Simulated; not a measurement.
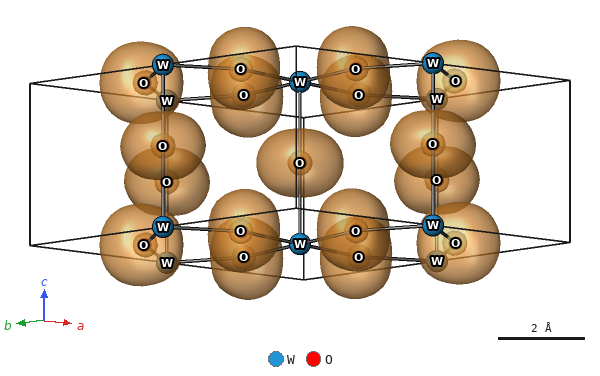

WO₃. Isosurface of the ELF at 0.6 (orange), seen at an oblique angle. Core shells and regions of very low density are left out. Sticks mark near contacts.

Space group P6/mmm; computed pressure about 3 GPa in this cell.

The calculation used an electronic-structure code, Kohn-Sham DFT of a periodic cell, PBE, built-in PAW.

In a PAW calculation such maps are meaningful between the atoms, not at the nuclei.

Q: What do the ELF domains correspond to?

A: At this value the surface marks out nine regions wrapped around O (the valence shell of each), counted in one cell of 12 atoms. Any copies at cell faces, edges or corners count once.

Values along some short contacts:
W–O (1.89 Å): the ELF peaks at about 0.80 in the valence shell of O, 0.5 Å from its nucleus, and drops to about 0.25 between the two atoms. W–O (1.95 Å): the ELF peaks at about 0.80 in the valence shell of O, 0.6 Å from its nucleus, and drops to about 0.20 between the two atoms.

Q: Does the calculation give a band gap?

A: It is gapped, with a Kohn–Sham gap of 0.68 eV at the computed k-points (the band edges may lie off the mesh, which would make the gap smaller).

Time and hardware: the PBE single point behind this (12 atoms in its input) took 4.2 s (wall time) on 4 threads of Arm Neoverse V2, with a peak memory of 0.6 GiB. The command was `dft run input.yaml --threads 4 --pin off --max-ram 11264MiB --backend cpu --events-out ev --progress --plain --runs-dir out`. The host was shared, and the program was a development build.
